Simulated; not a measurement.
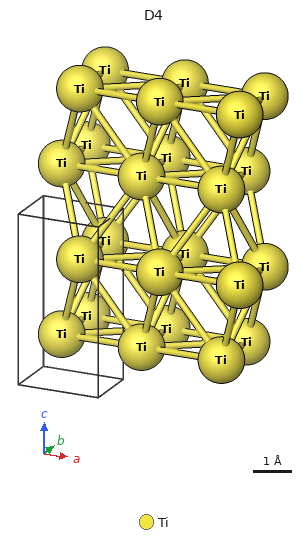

Solid Ti (set up in P6_3/mmc), relaxed (cell and atoms) with several dispersion corrections. The picture shows the result with D4. A ball-and-stick model of the cell of the calculation, repeated 3 × 2 × 2 with one cell outlined, seen slightly off an axis.

Computed with an electronic-structure code: PBE, built-in PAW. Settings: plane-wave cutoff 420 eV; k-point mesh 10 × 10 × 6; occupations fermi-dirac; smearing width 0.05 eV; no spin polarisation; cell and atoms relaxed; force threshold 0.01 eV/Å.

```csv
dispersion correction,volume (Å³/atom),a (Å),c (Å)
D4,17.110,2.924,4.620
D3(BJ),16.505,2.890,4.563
D3(BJ)-ATM,16.665,2.900,4.577
none,?,?,?
```

Fill in the missing row.

With none the volume is the largest of the series, above D4 (17.110). The calculation gives 17.398 Å³/atom (a = 2.940 Å, c = 4.648 Å). In order of volume: D3(BJ) < D3(BJ)-ATM < D4 < none; the spread is 5.4 %.

Whether another phase lies lower wasn't checked.

Timing: 4 timed runs behind this (inputs of 2 atoms) took 5.6 to 9.8 s of wall time each, on 2 threads of Arm Neoverse V1. The hosts were shared with other jobs. The program was a development build.
